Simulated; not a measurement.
System: Fe$_{2}$C.

```
CELL_PARAMETERS angstrom
4.14430 0.00000 0.00000
0.00000 4.31473 0.00000
0.00000 0.00000 2.67244
ATOMIC_POSITIONS crystal
Fe 0.23796 0.64167 0.00000
Fe 0.76204 0.35833 0.00000
Fe 0.26204 0.14167 0.50000
Fe 0.73796 0.85833 0.50000
C 0.00000 0.00000 0.00000
C 0.50000 0.50000 0.50000
```

Space group Pnnm; changed on purpose from its base cell (volume × 0.88, shape and atoms relaxed); computed pressure about 44 GPa in this cell; spin-polarised.

Level of theory: DFT PBEsol, scalar-relativistic, plane waves, PAW.

**What can the converged valence pseudo-density, electron localisation function and spin density tell about the bonding?**

Fe–C (1.83 Å): ρ is about 0.98 e/Å³ halfway; the ELF peaks at about 0.75 in the valence shell of C, 0.6 Å from its nucleus, and is about 0.30 at the midpoint.
Fe–Fe (2.32 Å): ρ at the midpoint is about 0.49 e/Å³; the ELF is about 0.30 at the midpoint.
The spin density sits on Fe: +1.1 μB (×4) in one cell of 6 atoms, with smaller moments on other sites: C (up to −0.07 μB): parallel moments (a ferromagnetic arrangement) in this solution. The cell of the calculation (6 atoms) carries 4.7 μB of net spin moment.

**Does the calculation make it a metal, or give it a gap?**

It has no gap at the Fermi level in this calculation.

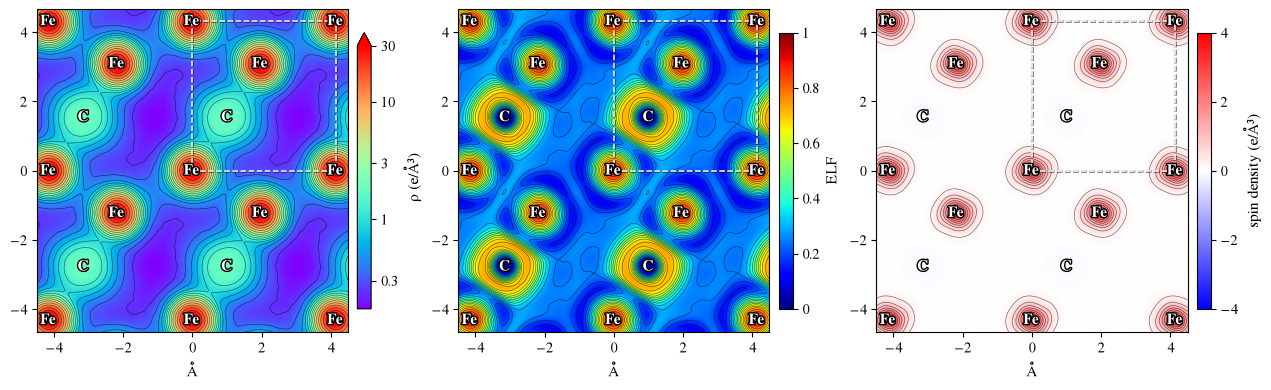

Computed valence pseudo-density, electron localisation function and spin density on the (001) plane of the conventional cell, in this order. 

The density is the valence pseudo-density of a PAW calculation; it isn't the true density close to the nuclei.

Cost: the PBEsol fixed-volume relaxation behind this (6 atoms in its input) took 4.4 min of wall time on 2 threads of Intel Xeon at 2.5 GHz (Skylake/Cascade Lake), with a peak memory of 0.86 GiB. Command: `dft run input.yaml --threads 2 --pin off --max-ram 5120MiB --backend cpu --events-out ev --progress --plain --runs-dir out`. The host was shared with other jobs. The program was a development build.
